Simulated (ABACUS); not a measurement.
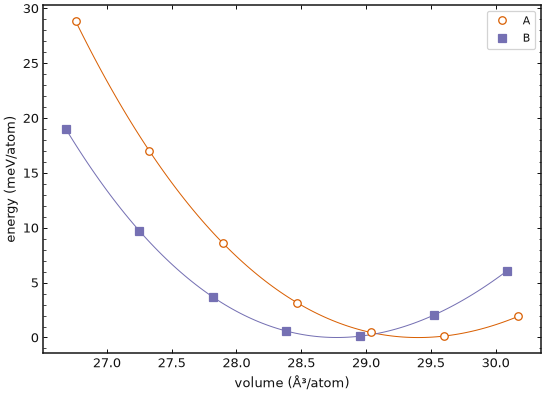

The figure compares two calculations of the energy against volume, each curve from its own zero. The first is for CaTl, space group Pm-3m (No. 221).

The cell holds 2 atoms.

How it was computed, with ABACUS 3.10.1: DFT in plane waves or numerical atomic orbitals with pseudopotentials, no spin polarisation; energies at scaled volumes of the given cell, shape and fractions fixed, counted from the fit's minimum, third-order Birch-Murnaghan fit. Level: PBE.

k mesh 7×7×7; occupations Fermi–Dirac; smearing width 0.05 eV; potentials PseudoDojo NC SR 0.4.1 PBE standard; wave cutoff 925.2 eV; density cutoff 3701 eV; program settings basis pw.

In the second, Tl is replaced by In on all its sites, which gives CaIn in the same structure. The second calculation uses wave cutoff 966.004 eV.

Q: Which of A and B is the second calculation, and what did the change do?

A: B. The equilibrium volume falls from 29.40 to 28.77 Å³/atom (−2.1 %) and the bulk modulus rises from 32.1 to 35.1 GPa (+9.3 %).

For CaTl, limits of the calculation: spin-orbit coupling left out, heavy elements.

V0 and the bulk modulus come from third-order Birch–Murnaghan fits.

Cost: 16 timed runs behind this (PBE equation of state; inputs of 2 atoms) took 3.1 to 30 s of wall time each (median 4.1 s), on 4 MPI ranks of Intel Xeon Platinum 8488C (Sapphire Rapids) or Intel Xeon Platinum 8559C (Emerald Rapids). Launch command: `OMP_NUM_THREADS=1 mpirun -np 4 abacus > log`. The hosts were shared, so the times are rough.
